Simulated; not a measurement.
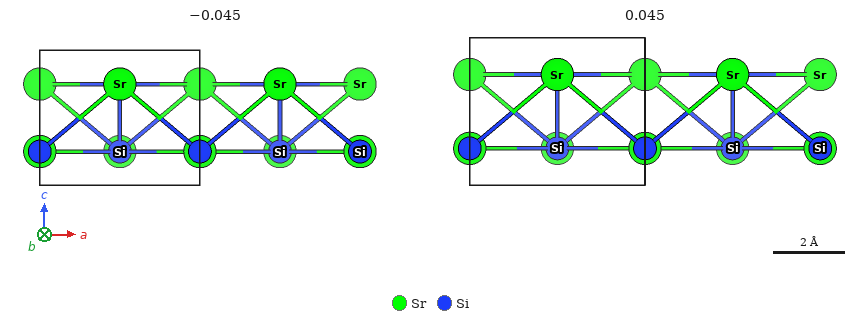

Crystalline SrSi (set up in Cmcm), under equal strain along all axes (cell held, atoms relaxed), with energies (extrapolated to zero smearing) counted from the relaxed crystal, which is the row at zero. The picture shows the first and the last member. The picture is a ball-and-stick view of the cell of the calculation, repeated 2 × 1 × 1 with one cell outlined, seen along the b axis.

Computed with an electronic-structure code: DFT PBEsol, scalar-relativistic, plane waves, PAW. Settings: plane-wave cutoff 420 eV; k-point mesh 8 × 4 × 10; occupations gaussian; smearing width 0.1 eV; no spin polarisation; atoms relaxed in a fixed cell; force threshold 0.008 eV/Å.

```json
{"strain": "−0.045", "energy (meV/atom)": "83.81", "a (Å)": "4.534", "b (Å)": "10.747", "c (Å)": "3.822"}
{"strain": "−0.03", "energy (meV/atom)": "35.58", "a (Å)": "4.605", "b (Å)": "10.915", "c (Å)": "3.882"}
{"strain": "−0.015", "energy (meV/atom)": "8.56", "a (Å)": "4.676", "b (Å)": "11.084", "c (Å)": "3.942"}
{"strain": "0.0", "energy (meV/atom)": "0.00", "a (Å)": "4.747", "b (Å)": "11.253", "c (Å)": "4.002"}
{"strain": "0.015", "energy (meV/atom)": "?", "a (Å)": "?", "b (Å)": "?", "c (Å)": "?"}
{"strain": "0.03", "energy (meV/atom)": "28.79", "a (Å)": "4.890", "b (Å)": "11.591", "c (Å)": "4.122"}
{"strain": "0.045", "energy (meV/atom)": "61.61", "a (Å)": "4.961", "b (Å)": "11.759", "c (Å)": "4.182"}
```

Question: Estimate the missing row from the others, and compare with the calculation.

Answer: A parabola through three neighbouring rows (−0.015, 0.0, 0.03) gives, with Lagrange weights, (−0.3333)(8.56) + (1.0000)(0.00) + (0.3333)(28.79) = 6.74 meV/atom. The calculation gives 7.50 meV/atom (a = 4.819 Å, b = 11.422 Å, c = 4.062 Å). The estimate is 0.76 meV/atom too low. From the first member to the last: Si–Sr 3.130 → 3.557 Å, Si–Sr 3.080 → 3.358 Å, Si–Sr 3.189 → 3.398 Å.

The whole series:

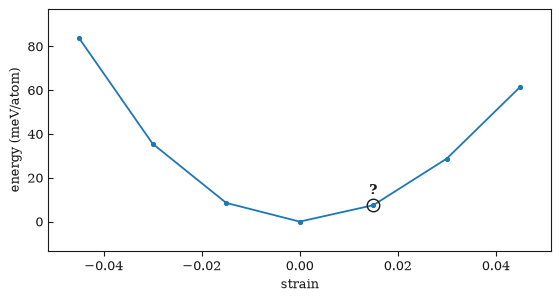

Whether another phase lies lower wasn't checked.

Wall time of the runs with 8 atoms in the input, where recorded: PBEsol single point, 42 s; PBEsol relaxation (6 runs), 2.3 to 2.7 min each. They ran on one thread of Arm Neoverse V1. Launch command: `dft run input.yaml --threads 1 --pin off --max-ram 2560MiB --backend cpu --events-out ev --progress --plain --runs-dir out`. This isn't a like-for-like benchmark. The hosts were shared with other jobs. The program was a development build.
